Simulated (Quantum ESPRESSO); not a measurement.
Relaxation of cell and atoms of PtTe2 (part 3 of 3)

PtTe2 (P-3m1, 3 atoms in the cell); Kohn-Sham DFT of a periodic cell, PBE with D3(BJ), PseudoDojo 0.4.1 SR PBE standard, no spin polarisation (Quantum ESPRESSO 7.5); cutoff 1142.88 eV, 8×8×5 k-mesh, fermi-dirac of 0.05 eV. The structure derives from an entry of the Crystallography Open Database.

Geometry of the input (Å; fractional positions):
```
4.0100  0.0000  0.0000
-2.0050  3.4728  0.0000
0.0000  0.0000  5.2010
Pt 0.0000  0.0000  0.0000
Te 0.6667  0.3333  0.7500
Te 0.3333  0.6667  0.2500
```

What the program printed, continued:
```
   -85.0745 -39.2536 -39.2526 -39.1756 -23.5070 -23.5044 -23.4957 -23.4938
   -23.4925 -23.4889 -23.4867 -23.4849 -23.4829 -23.4786   0.8695   2.9423
     7.7800   8.7227   9.0513   9.6186  10.3216  10.8261  12.3942  12.7279
    14.1220  14.3613  14.9253  17.5020  18.9102  20.6607  21.7530  22.5672
    23.0021  23.3891

          k = 0.0000 0.2852 0.3125 (  6415 PWs)   bands (ev):

   -85.0745 -39.2536 -39.2526 -39.1757 -23.5044 -23.5042 -23.4955 -23.4943
   -23.4924 -23.4919 -23.4855 -23.4836 -23.4826 -23.4810   1.3523   2.2058
     7.9486   8.7087   8.7481  10.0903  10.2632  10.8957  13.0100  13.1007
    13.4317  14.3616  14.6379  17.0344  19.2648  20.9331  22.0051  22.5037
    22.7285  23.6002

          k = 0.0000 0.4277 0.0000 (  6444 PWs)   bands (ev):

   -85.0745 -39.2546 -39.2529 -39.1756 -23.5068 -23.5030 -23.4988 -23.4941
   -23.4894 -23.4867 -23.4857 -23.4852 -23.4843 -23.4790   1.3888   2.8001
     7.9925   8.9761   9.0732   9.8219  10.2744  10.6525  11.3709  11.4415
    11.8340  14.6520  16.5129  18.0046  19.6236  20.0315  20.1125  22.4534
    23.8688  25.1286

          k = 0.0000 0.4277 0.1563 (  6443 PWs)   bands (ev):

   -85.0745 -39.2546 -39.2529 -39.1756 -23.5065 -23.5043 -23.4972 -23.4924
   -23.4910 -23.4890 -23.4862 -23.4845 -23.4829 -23.4789   1.4590   2.8251
     7.4378   8.4842   8.8826  10.1832  10.4692  10.7010  11.7133  11.7630
    13.0652  14.0879  15.4220  17.6288  18.4450  21.3016  22.0234  22.8586
    24.2644  24.4404

          k = 0.0000 0.4277 0.3125 (  6408 PWs)   bands (ev):

   -85.0745 -39.2546 -39.2529 -39.1756 -23.5041 -23.5040 -23.4962 -23.4922
   -23.4920 -23.4897 -23.4873 -23.4840 -23.4828 -23.4806   1.7530   2.5278
     7.3003   8.1602   8.7982  10.2752  10.4774  10.8269  11.3370  12.3071
    13.7929  14.3757  14.7802  17.3843  18.6902  22.0032  22.7373  23.0041
    24.3923  24.5797

          k =-0.0000-0.5703-0.0000 (  6444 PWs)   bands (ev):

   -85.0745 -39.2550 -39.2530 -39.1755 -23.5067 -23.5032 -23.4991 -23.4940
   -23.4890 -23.4861 -23.4857 -23.4852 -23.4838 -23.4790   1.9439   2.3862
     7.5171   9.1641   9.4219  10.3777  10.6004  10.7583  10.8102  10.8433
    11.2425  14.1745  16.6876  18.0637  19.5402  19.6399  19.8810  24.4582
    24.8171  25.0757

          k =-0.0000-0.5703 0.1563 (  6412 PWs)   bands (ev):

   -85.0745 -39.2550 -39.2530 -39.1755 -23.5056 -23.5029 -23.4986 -23.4923
   -23.4896 -23.4893 -23.4851 -23.4850 -23.4836 -23.4797   1.9730   2.4489
     7.3382   8.8669   9.0078  10.2195  10.6889  10.7282  10.8629  11.0136
    12.0551  15.0562  15.7618  17.6121  18.3727  21.0837  21.8690  23.8139
    24.3976  25.2995

          k =-0.0000-0.5703 0.3125 (  6412 PWs)   bands (ev):

   -85.0745 -39.2550 -39.2530 -39.1756 -23.5037 -23.5017 -23.4984 -23.4922
   -23.4906 -23.4886 -23.4870 -23.4851 -23.4839 -23.4806   2.0239   2.5552
     7.0377   8.3308   8.8268   9.8333  10.7376  10.7796  10.9382  11.7021
    13.1796  14.5494  15.5654  17.9204  18.5551  21.3687  22.9043  23.0445
    25.1683  25.4932

          k = 0.1235 0.2139 0.0000 (  6417 PWs)   bands (ev):

   -85.0745 -39.2533 -39.2525 -39.1757 -23.5076 -23.5044 -23.4969 -23.4941
   -23.4897 -23.4889 -23.4868 -23.4865 -23.4827 -23.4787   0.5596   3.2966
     7.9600   8.7619   8.8907   9.9093  10.1369  10.8730  11.9558  12.0678
    14.2413  14.9478  16.0759  18.3142  18.7758  20.7054  21.1840  21.3140
    22.1033  22.7009

          k = 0.1235 0.2139 0.1563 (  6399 PWs)   bands (ev):

   -85.0745 -39.2533 -39.2525 -39.1757 -23.5063 -23.5042 -23.4971 -23.4931
   -23.4915 -23.4896 -23.4872 -23.4849 -23.4826 -23.4795   0.7436   2.9038
     7.9433   8.7452   9.2962   9.7496  10.1907  10.9323  12.1960  12.3733
    13.4076  15.2612  15.9315  18.0505  19.1307  20.1717  20.8769  21.7182
    22.5620  23.2140

          k = 0.1235 0.2139 0.3125 (  6433 PWs)   bands (ev):

   -85.0745 -39.2533 -39.2525 -39.1757 -23.5044 -23.5031 -23.4968 -23.4941
   -23.4928 -23.4914 -23.4852 -23.4839 -23.4826 -23.4818   1.2688   2.0831
     8.0682   8.7036   9.3742   9.9605  10.1720  10.9888  12.4311  13.2178
    13.2220  14.2493  15.6697  18.1102  19.0821  20.0979  21.2670  21.7914
    22.3869  23.7896

          k = 0.1235 0.3565 0.0000 (  6426 PWs)   bands (ev):

   -85.0745 -39.2542 -39.2529 -39.1756 -23.5081 -23.5018 -23.4975 -23.4950
   -23.4902 -23.4868 -23.4858 -23.4854 -23.4848 -23.4783   1.1351   2.9843
     8.4267   8.7105   9.0779   9.3233  10.0213  10.7104  11.2804  11.6321
    13.3378  14.9060  15.7047  17.6862  19.3933  20.6574  21.1754  21.8454
    23.4109  24.0782

          k = 0.1235 0.3565 0.1563 (  6426 PWs)   bands (ev):

   -85.0745 -39.2542 -39.2529 -39.1756 -23.5070 -23.5033 -23.4963 -23.4944
   -23.4908 -23.4883 -23.4866 -23.4844 -23.4835 -23.4790   1.2642   2.8541
     7.8314   8.5329   8.9119   9.8024  10.2414  10.7524  11.5317  12.2451
    13.4790  14.2122  15.3425  17.9265  19.4082  20.7194  20.9203  22.4319
    23.9505  24.6498

          k = 0.1235 0.3565 0.3125 (  6421 PWs)   bands (ev):

   -85.0745 -39.2542 -39.2529 -39.1756 -23.5043 -23.5035 -23.4961 -23.4928
   -23.4920 -23.4903 -23.4864 -23.4840 -23.4826 -23.4816   1.6627   2.3637
     7.7478   8.1834   8.9843   9.9884  10.3088  10.8404  12.0034  12.2686
    12.7297  14.6405  15.6702  17.7949  19.2826  21.1013  21.7004  22.8513
    23.1201  23.8915

          k = 0.1235 0.4990 0.0000 (  6436 PWs)   bands (ev):

   -85.0745 -39.2548 -39.2532 -39.1755 -23.5087 -23.5010 -23.4977 -23.4947
   -23.4902 -23.4871 -23.4854 -23.4849 -23.4839 -23.4780   1.8081   2.5664
     7.6625   8.9170   9.4295   9.5687  10.1536  10.7726  11.0184  11.3457
    12.3738  14.1997  15.7398  17.5452  19.1172  20.6653  21.6976  22.5539
    24.3655  26.1180

          k = 0.1235 0.4990 0.1563 (  6428 PWs)   bands (ev):

   -85.0745 -39.2548 -39.2532 -39.1755 -23.5072 -23.5022 -23.4976 -23.4922
   -23.4915 -23.4885 -23.4854 -23.4845 -23.4837 -23.4792   1.8324   2.6431
     7.3879   8.5155   9.0639  10.0604  10.2403  10.7942  11.0289  11.3349
    13.1395  14.1384  15.3071  18.0522  19.0587  20.5243  22.1860  23.2183
    24.6342  25.1129

          k = 0.1235 0.4990 0.3125 (  6429 PWs)   bands (ev):

   -85.0745 -39.2548 -39.2532 -39.1756 -23.5034 -23.5027 -23.4974 -23.4915
   -23.4907 -23.4883 -23.4880 -23.4848 -23.4835 -23.4814   1.9936   2.5793
     7.2104   8.1685   8.9469  10.0095  10.3830  10.7969  10.9545  11.5376
    12.6288  15.1903  15.8953  18.0567  18.9999  21.7201  22.1807  23.0671
    23.8292  24.3424

          k = 0.2470 0.4277 0.0000 (  6417 PWs)   bands (ev):

   -85.0745 -39.2545 -39.2535 -39.1755 -23.5100 -23.4992 -23.4963 -23.4957
   -23.4914 -23.4885 -23.4851 -23.4843 -23.4842 -23.4772   1.7183   2.7021
     7.8992   8.7187   8.8983   9.5627   9.8815  10.7743  11.4551  11.4947
    13.3497  14.2540  14.7115  16.9624  20.0826  20.4221  22.5159  22.9522
    23.5824  25.7141

          k = 0.2470 0.4277 0.1563 (  6421 PWs)   bands (ev):

   -85.0745 -39.2545 -39.2535 -39.1755 -23.5077 -23.5006 -23.4970 -23.4944
   -23.4903 -23.4883 -23.4854 -23.4847 -23.4841 -23.4793   1.8224   2.6374
     7.8777   8.3747   8.8432   9.7180   9.9804  10.7876  11.0714  11.9755
    12.5564  14.3439  15.5552  18.0162  20.1398  20.8198  21.4652  21.9652
    24.2683  25.6800

          k = 0.2470 0.4277 0.3125 (  6446 PWs)   bands (ev):

   -85.0745 -39.2545 -39.2535 -39.1756 -23.5031 -23.5021 -23.4975 -23.4918
   -23.4902 -23.4880 -23.4876 -23.4849 -23.4836 -23.4830   2.0815   2.4394
     7.7266   8.0112   9.1143   9.6230  10.1140  10.7938  11.1007  11.5762
    11.9142  15.4547  16.5207  19.0877  19.8909  20.7912  21.6524  22.3492
    22.6079  23.8273

          k = 0.2470 0.5703 0.0000 (  6435 PWs)   bands (ev):

   -85.0745 -39.2545 -39.2538 -39.1755 -23.5109 -23.4984 -23.4961 -23.4946
   -23.4919 -23.4903 -23.4843 -23.4841 -23.4837 -23.4766   2.1636   2.4229
     7.4809   8.7061   8.7948   9.7556   9.9774  10.6331  11.7892  11.9627
    12.7075  13.8257  14.4055  16.7560  20.0293  21.7308  21.8654  23.4306
    24.0404  25.8366

          k = 0.2470 0.5703 0.1563 (  6433 PWs)   bands (ev):

   -85.0745 -39.2545 -39.2538 -39.1755 -23.5083 -23.4994 -23.4978 -23.4925
   -23.4913 -23.4893 -23.4846 -23.4844 -23.4842 -23.4792   2.2039   2.4444
     7.5931   8.4689   8.6369   9.8305  10.0886  10.6342  11.2692  11.5638
    12.4238  14.4904  15.2244  17.8543  20.2243  21.3682  21.8416  22.9892
    23.6904  24.4388

          k = 0.2470 0.5703 0.3125 (  6440 PWs)   bands (ev):

   -85.0745 -39.2545 -39.2538 -39.1755 -23.5025 -23.5008 -23.4989 -23.4905
   -23.4893 -23.4886 -23.4867 -23.4855 -23.4847 -23.4835   2.2755   2.4762
     7.6777   8.1478   8.7193   9.6637  10.2324  10.5156  10.7514  11.4333
    11.7142  15.9695  16.5778  19.2770  20.1960  21.3773  21.5347  22.4390
    22.8739  23.5598

          k = 0.0000 0.1426-0.1563 (  6427 PWs)   bands (ev):

   -85.0745 -39.2526 -39.2523 -39.1757 -23.5061 -23.5053 -23.4973 -23.4925
   -23.4917 -23.4911 -23.4877 -23.4856 -23.4806 -23.4802   0.4404   2.9289
     8.0089   8.6833   8.8890  10.3026  10.3143  11.3668  12.6906  12.7357
    13.4827  15.6643  16.1554  17.9706  19.1130  19.5375  20.4888  20.9366
    22.7461  23.2026

          k = 0.0000 0.1426-0.3125 (  6432 PWs)   bands (ev):

   -85.0745 -39.2526 -39.2523 -39.1757 -23.5041 -23.5026 -23.4973 -23.4953
   -23.4944 -23.4908 -23.4850 -23.4840 -23.4825 -23.4820   1.0014   1.9410
     8.3157   8.7172   9.6160  10.2378  10.2744  11.4953  12.1574  12.6971
    14.1471  14.7523  16.0509  18.3411  19.1674  19.5653  20.0031  21.3255
    22.2425  22.5032

          k = 0.0000 0.2852-0.1563 (  6430 PWs)   bands (ev):

   -85.0745 -39.2536 -39.2526 -39.1756 -23.5048 -23.5039 -23.4985 -23.4931
   -23.4894 -23.4893 -23.4880 -23.4847 -23.4828 -23.4810   0.9076   2.8119
     8.1024   8.9412   9.2374   9.8805  10.0948  10.9654  11.7548  12.0278
    12.1423  16.2241  16.3437  18.4701  19.3288  20.0981  20.2603  21.8235
    22.3986  23.0268

          k = 0.0000 0.2852-0.3125 (  6415 PWs)   bands (ev):

   -85.0745 -39.2536 -39.2526 -39.1757 -23.5040 -23.5026 -23.4976 -23.4931
   -23.4927 -23.4908 -23.4854 -23.4844 -23.4828 -23.4821   1.4330   2.0786
     8.0032   8.8785   9.0389  10.1310  10.1457  10.9940  12.2501  12.5232
    12.5703  15.2802  15.5262  18.0166  19.2471  20.7913  21.0814  21.9650
    22.7516  23.2022

          k = 0.0000 0.4277-0.1563 (  6443 PWs)   bands (ev):

   -85.0745 -39.2546 -39.2529 -39.1756 -23.5049 -23.5017 -23.4990 -23.4944
   -23.4888 -23.4871 -23.4866 -23.4858 -23.4841 -23.4806   1.5862   2.5551
     8.0284   8.9775   9.0854   9.7908  10.1998  10.6610  11.1720  11.5364
    11.5840  16.0128  16.0927  17.7753  18.6835  20.8967  21.5314  22.6055
    23.3378  24.0557

          k = 0.0000 0.4277-0.3125 (  6408 PWs)   bands (ev):

   -85.0745 -39.2546 -39.2529 -39.1756 -23.5030 -23.5021 -23.4981 -23.4933
   -23.4909 -23.4888 -23.4858 -23.4852 -23.4844 -23.4812   1.9911   2.1999
     7.6823   8.2616   8.8944  10.0604  10.3640  10.9320  10.9702  12.0643
    12.8465  14.7843  15.7410  18.1684  18.9143  20.9854  22.4875  22.5960
    24.0872  24.5779

          k =-0.1235 0.3565-0.1563 (  6426 PWs)   bands (ev):

   -85.0745 -39.2542 -39.2529 -39.1756 -23.5060 -23.5020 -23.4979 -23.4946
   -23.4894 -23.4877 -23.4869 -23.4848 -23.4842 -23.4801   1.3126   2.7281
     8.2468   8.7106   9.0572   9.6664  10.0112  10.7905  11.1560  11.8889
    12.5376  15.0888  16.3002  18.3719  19.3756  20.0078  21.4235  21.8562
    22.9687  24.5203

          k =-0.1235 0.3565-0.3125 (  6421 PWs)   bands (ev):

   -85.0745 -39.2542 -39.2529 -39.1756 -23.5037 -23.5026 -23.4972 -23.4929
   -23.4916 -23.4895 -23.4861 -23.4846 -23.4832 -23.4820   1.7632   2.2186
     7.9498   8.2279   9.2101   9.8056  10.2187  10.8835  11.4481  12.0991
    12.9086  14.4023  16.3599  18.6205  19.1333  20.7624  21.3778  22.2236
    22.7965  24.6142

          k =-0.1235 0.4990-0.1563 (  6428 PWs)   bands (ev):

   -85.0745 -39.2548 -39.2532 -39.1755 -23.5066 -23.5008 -23.4982 -23.4942
   -23.4896 -23.4879 -23.4854 -23.4849 -23.4844 -23.4798   1.9592   2.4482
     7.6742   8.7199   9.3465   9.4480  10.1923  10.7894  10.8185  11.3861
    12.4326  14.7678  15.7968  18.1310  19.0635  20.3899  22.5367  23.0063
    23.3126  25.4390

          k =-0.1235 0.4990-0.3125 (  6429 PWs)   bands (ev):

   -85.0745 -39.2548 -39.2532 -39.1756 -23.5032 -23.5012 -23.4985 -23.4924
   -23.4902 -23.4883 -23.4865 -23.4854 -23.4845 -23.4816   2.1340   2.3927
     7.4033   8.2164   9.1088   9.6211  10.3392  10.7887  10.8299  11.6832
    12.5464  14.8297  16.4816  18.4637  19.0814  21.0893  22.2455  22.6849
    23.4361  24.8763

     the Fermi energy is    14.1311 ev

!    total energy              =    -680.81318451 Ry
     estimated scf accuracy    <          4.5E-14 Ry
     smearing contrib. (-TS)   =      -0.00112218 Ry
     internal energy E=F+TS    =    -680.81206234 Ry

     The total energy is F=E-TS. E is the sum of the following terms:
     one-electron contribution =    -272.16683199 Ry
     hartree contribution      =     158.28051680 Ry
     xc contribution           =    -146.20433209 Ry
     ewald contribution        =    -420.60689740 Ry
     DFT-D3 Dispersion         =      -0.11451764 Ry

     convergence has been achieved in  12 iterations

     Forces acting on atoms (cartesian axes, Ry/au):

     atom    1 type  1   force =     0.00000000   -0.00000000    0.00000000
     atom    2 type  2   force =     0.00000000    0.00000000   -0.00011267
     atom    3 type  2   force =    -0.00000000   -0.00000000    0.00011267

     Total force =     0.000159     Total SCF correction =     0.000002

     Computing stress (Cartesian axis) and pressure

          total   stress  (Ry/bohr**3)                   (kbar)     P=        0.23
   0.00000172   0.00000000   0.00000000            0.25        0.00        0.00
   0.00000000   0.00000172   0.00000000            0.00        0.25        0.00
   0.00000000   0.00000000   0.00000117            0.00        0.00        0.17

=------------------------------------------------------------------------------=
   JOB DONE.
=------------------------------------------------------------------------------=
```

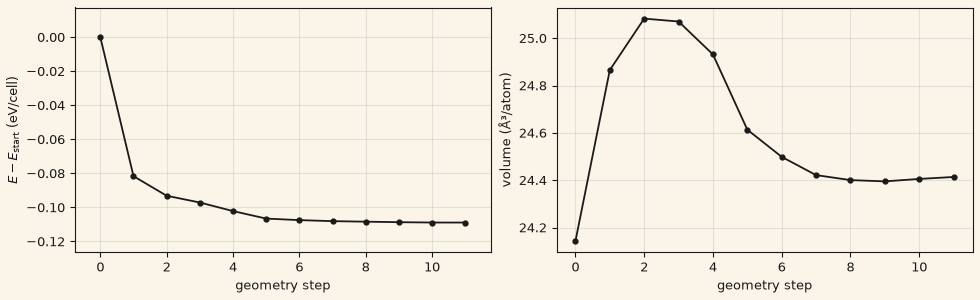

Progress of the relaxation, step by step (steps are counted from 0).

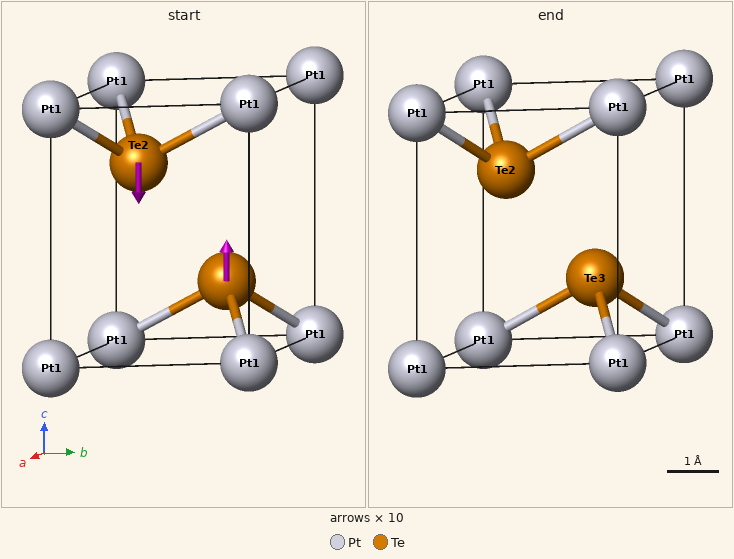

Before (left) and after (right) the relaxation, at one scale (ball-and-stick view of the cell of the calculation, seen slightly off an axis). The pink arrows give the displacements (without the part carried along by the change of the cell), magnified 10 times. The energy falls by 0.109 eV per cell of the calculation in 11 geometry steps. The largest force component goes from 1.1 to 0.0029 eV/Å. The largest moves relative to the cell, 0.083 Å, are those of Te2 and Te3. Pt stays in place. The volume changes by +1.1 %, with a = b 4.010 → 4.059 Å (+1.2 %), c 5.201 → 5.132 Å (−1.3 %). Distances before and after: Pt1–Te2 2.655 → 2.713 Å. The space group stays P-3m1 (No. 164). (Atoms are counted from 1 in the order of the input.)

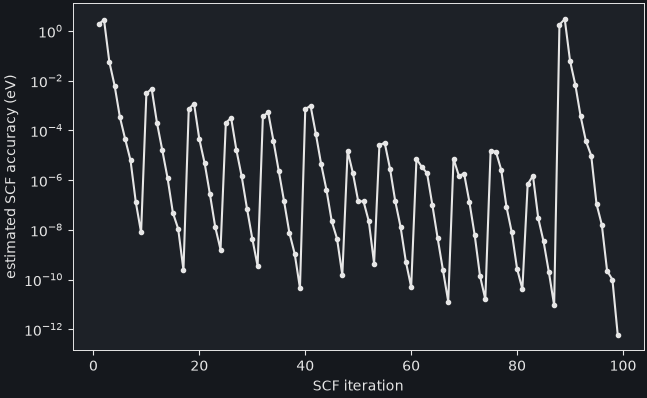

Convergence of the self-consistent field: estimated SCF accuracy against the iteration. The field takes 99 iterations in all.

Results in brief:

```tsv
quantity	value
outcome	converged
space group (tolerance 0.01 Å)	P-3m1 (164)
electrons treated	50
free energy	−9262.9353 eV
Fermi energy	14.131 eV
gap on the k-point mesh	none (metallic)
pressure	0.02 GPa
final volume	73.24 Å³
largest force (length of the vector) at the end	0.003 eV/Å
final cell	a = 4.059 Å, b = 4.059 Å, c = 5.132 Å, α = 90.00°, β = 90.00°, γ = 120.00°
wall time	21 min
peak memory	0.26 GiB
```

Notes:

Spin–orbit coupling is left out, which matters for Pt.

Hardware: one thread of Arm Neoverse V2. The host was shared with other jobs.
